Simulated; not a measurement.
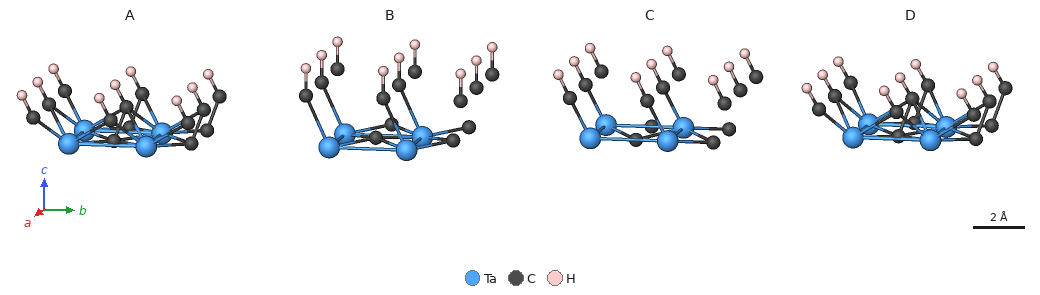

4 geometries from one constrained relaxation of a slab of composition Ta₄HC₅ (cut from the Fm-3m phase), in shuffled order. The picture is a ball-and-stick view of the atoms within 5.0 Å of the atom that moves most (axes of the 2 × 3 repeat of the cell, outlined in the plane, without the vacuum), seen slightly off an axis.

Case: CH put at a bridge C-Ta site. The slab is the (1 0 0) face of TaC with CH on it. 4 atoms are held fixed.

The calculation used an electronic-structure code, DFT PBEsol, scalar-relativistic, plane waves, PAW. Set-up: plane-wave cutoff 420 eV; k-point mesh 9 × 9 × 1; occupations gaussian; smearing width 0.1 eV; no spin polarisation; dipole correction; atoms relaxed in a fixed cell; force threshold 0.03 eV/Å; at most 70 steps.

Order the frames from highest to lowest energy.

B, C, D, A. They are steps 0, 3, 7, 13, at +3.950 eV per cell of the calculation, +2.335 eV per cell of the calculation, +0.465 eV per cell of the calculation relative to the last. The energy falls by 3.950 eV per cell of the calculation in 12 accepted moves (13 points after the start). Largest force component left free by the constraints: 3.7 eV/Å at the start, 0.017 eV/Å at the end. 1 step only repeated the SCF at the same geometry. The largest move is that of the H atom, 1.50 Å at 49° to the normal (−c side). Largest moves by element: H 1.50 Å, C 1.03 Å, Ta 0.15 Å. The cell doesn't change. Some distances before and after: C–C 2.305 → 1.437 Å, C–Ta 3.315 → 2.586 Å, C–Ta 2.462 → 2.089 Å, C–Ta 2.227 → 2.149 Å. New near contacts form, among them: C–C (2.30 → 1.44 Å). Among the angles between lasting bonds that change: Ta–C–H 153.2° → 155.2°. The run may lie on a higher electronic state than the lowest, so the end point isn't shown to be the ground-state structure.

Limits of the set-up: the periodic images lie only 3.1 Å apart, so the values are limited by the cell's size.

Run time: the PBEsol relaxation behind this (10 atoms in its input) took 4.3 min on 2 threads of Arm Neoverse V2, with a peak memory of 0.61 GiB. Launch command: `dft run input.yaml --threads 2 --pin off --max-ram 5120MiB --backend cpu --events-out ev --progress --plain --runs-dir out`. The host was shared, so the time is rough. The program was a development build.
